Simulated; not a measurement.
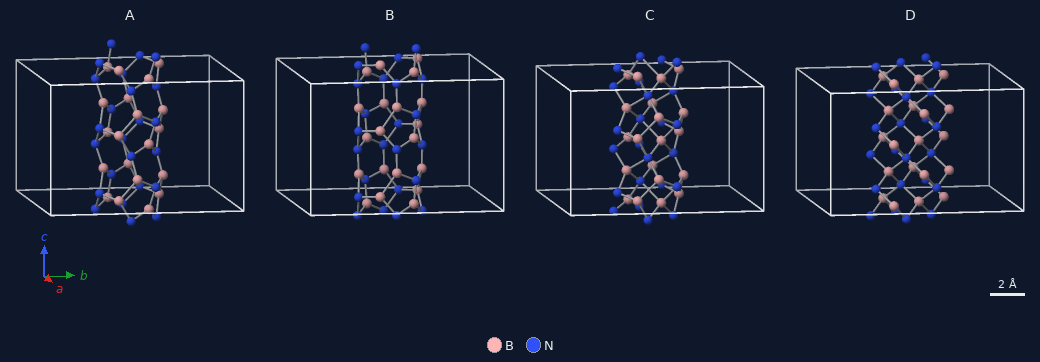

4 geometries from one relaxation of a wire of composition BN, in shuffled order. A ball-and-stick model of the 2 repeat of the cell, with the vacuum cut short, seen slightly off an axis.

Case: wire along [0 0 1], 16 atoms a period.

Computed with DFT PBE, scalar-relativistic, plane waves, PAW. (plane-wave cutoff 420 eV; k-point mesh 1 × 1 × 9; occupations gaussian; smearing width 0.05 eV; collinear spin; cell relaxed at fixed a, b, alpha, beta, gamma; force threshold 0.02 eV/Å; at most 45 steps)

> Put them in the order of the run, from the start to the converged end.

D, C, A, B. They are steps 0, 5, 9, 21, at +14.769 eV per cell of the calculation, +4.979 eV per cell of the calculation, +1.940 eV per cell of the calculation relative to the last. The atom that moves furthest relative to the structure's centre is an N atom (1.15 Å). By element the largest moves are N 1.15 Å, B 1.08 Å. Along the periodic axis the drawn cell goes c 7.249 → 7.826 Å (+8.0 %). Near-neighbour distances that change, for instance: B–N 1.570 → 3.693 Å, B–N 1.570 → 3.198 Å, N–N 2.563 → 1.519 Å, B–B 2.563 → 1.715 Å. New near contacts form, among them: B–B (2.56 → 1.72 Å), N–N (2.56 → 1.52 Å). Near contacts open, among them: B–N (1.57 → 3.20 Å), B–N (1.57 → 3.69 Å). Bond angles that change, for instance: N–B–N 109.5° → 144.0°, B–N–B 109.5° → 139.2°, N–B–N 109.5° → 130.9°. Over 19 accepted moves (21 points after the start) the energy falls by 14.769 eV per cell of the calculation. Largest force component: 5.3 eV/Å at the start, 0.018 eV/Å at the end. The SCF was repeated twice at an unchanged geometry on a basis and grid sized afresh for the cell, which shifted the energy by 69.9 meV per cell of the calculation at most. The program noted that the starting moments weren't kept. The run may lie on a higher electronic state than the lowest, so the end point isn't shown to be the ground-state structure.

The PBE cell relaxation behind this (16 atoms in its input) took 8.8 min of wall time on 4 threads of Arm Neoverse V2, with a peak memory of 1.5 GiB. Launch command: `dft run input.yaml --threads 4 --pin off --max-ram 11264MiB --backend cpu --events-out ev --progress --plain --runs-dir out`. The host was shared, and the program was a development build.
